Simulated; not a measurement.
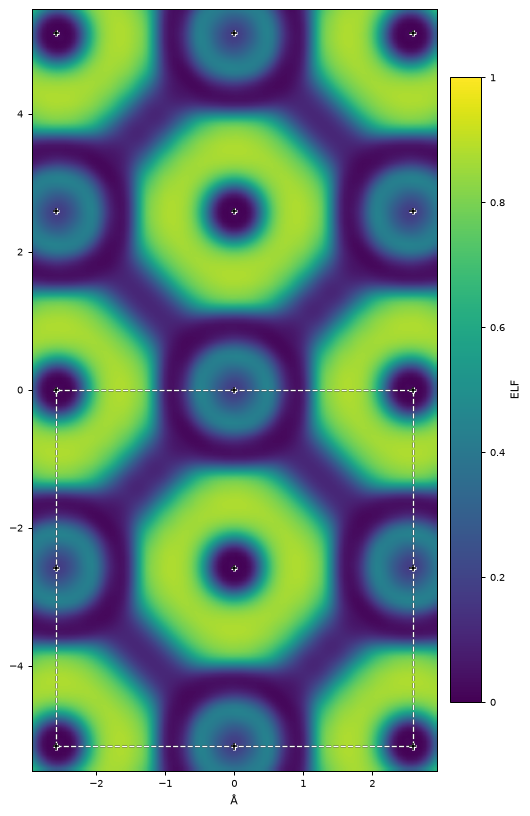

The ELF on a plane through atoms (crosses mark nuclei in the plane).

All numbers below come from Kohn-Sham DFT of a periodic cell, HSE06, built-in PAW.

Candidates:
A. TiC, a = 4.42 Å, b = 4.42 Å, c = 4.42 Å, α = 90.00°, β = 90.00°, γ = 90.00°. Space group Fm-3m; a cell that goes back to a database of computed crystals (as listed there, or changed since), not necessarily the ambient phase; computed pressure about −18 GPa in this cell.
B. Zn, a = 2.63 Å, b = 2.63 Å, c = 4.90 Å, α = 90.00°, β = 90.00°, γ = 120.00°. Space group P6₃/mmc; computed pressure about 3 GPa in this cell.
C. MgS, a = 5.17 Å, b = 5.17 Å, c = 5.17 Å, α = 90.00°, β = 90.00°, γ = 90.00°. Space group Fm-3m.

Q: Which system is this?

A: Candidate C: MgS on the (010) plane of the conventional cell, which holds S and Mg. Mg–S (2.58 Å): the ELF peaks at about 0.90 in the valence shell of S, 0.9 Å from its nucleus, and falls to about 0.05 next to Mg (a largely ionic contact).

Cost: 3 timed runs behind this (HSE06 single point; inputs of 2 atoms) took 9.3 to 21 s of wall time each, on one NVIDIA H100 GPU, with 2 threads of AMD EPYC 7R13 (Zen 3). The hosts were shared with other jobs. The program was a development build.
